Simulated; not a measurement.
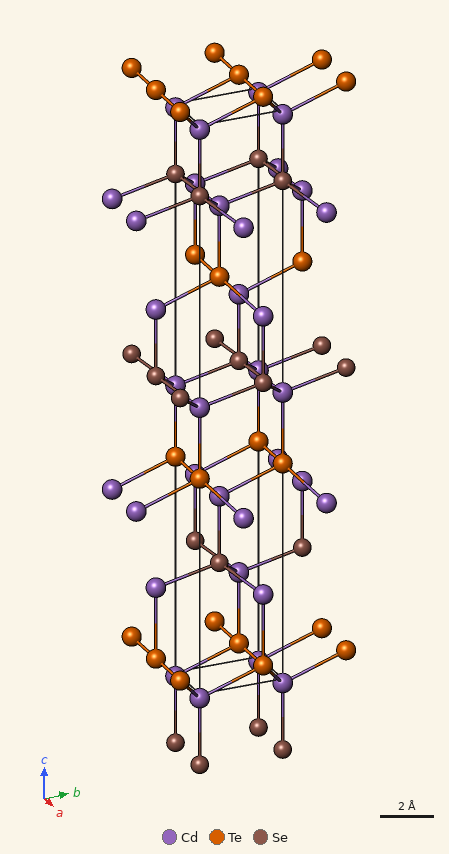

The figure gives a ball-and-stick picture of the atoms, viewed slightly off an axis. The frame is the conventional unit cell; atoms at its boundary are shown with their periodic copies. Neighbours across the faces are drawn wherever a bond reaches them.

Cd$_{2}$TeSe, space group R3m (No. 160), a = 4.260 Å, b = 4.260 Å, c = 21.990 Å, α = 90.00°, β = 90.00°, γ = 120.00°. The cell started as a structure listed in the Materials Project. The cell was then strained or its atoms displaced on purpose. It was run through an electronic-structure code as a DFT input.

This one geometry was computed with an electronic-structure code (DFT, plane waves, PAW) at three levels of theory: PBE, HSE06 and r2SCAN. It was relaxed with r2SCAN and then strained.

### How does the band gap change with the level of theory?

PBE: a gap of 0.20 eV, direct; r2SCAN: a gap of 0.65 eV, direct; HSE06: a gap of 1.06 eV, direct.

### Collect the results in a table.

| level | cutoff (eV) | k-mesh of the run's cell | gap (eV) | pressure (GPa) |
| --- | --- | --- | --- | --- |
| PBE | 420 | 6×6×6 | 0.20 | 7.0 |
| HSE06 | 420 | 4×4×4 | 1.06 | 6.1 |
| r2SCAN | 500 | 6×6×6 | 0.65 | 5.8 |

Gaps are taken on the k-mesh, the band path or extra points of each run.

Wall time of the runs with 4 atoms in the input: PBE single point, 1.6 s; r2SCAN single point, 3.6 s; HSE06 single point, 44 s. They ran on 4 threads of AMD EPYC 9R45 (Zen 5). Launch command: `dft run input.yaml --threads 4 --pin off --max-ram 4608MiB --backend cpu --events-out ev --progress --plain --runs-dir out`. This isn't a like-for-like benchmark. The hosts were shared, and the program was a development build.
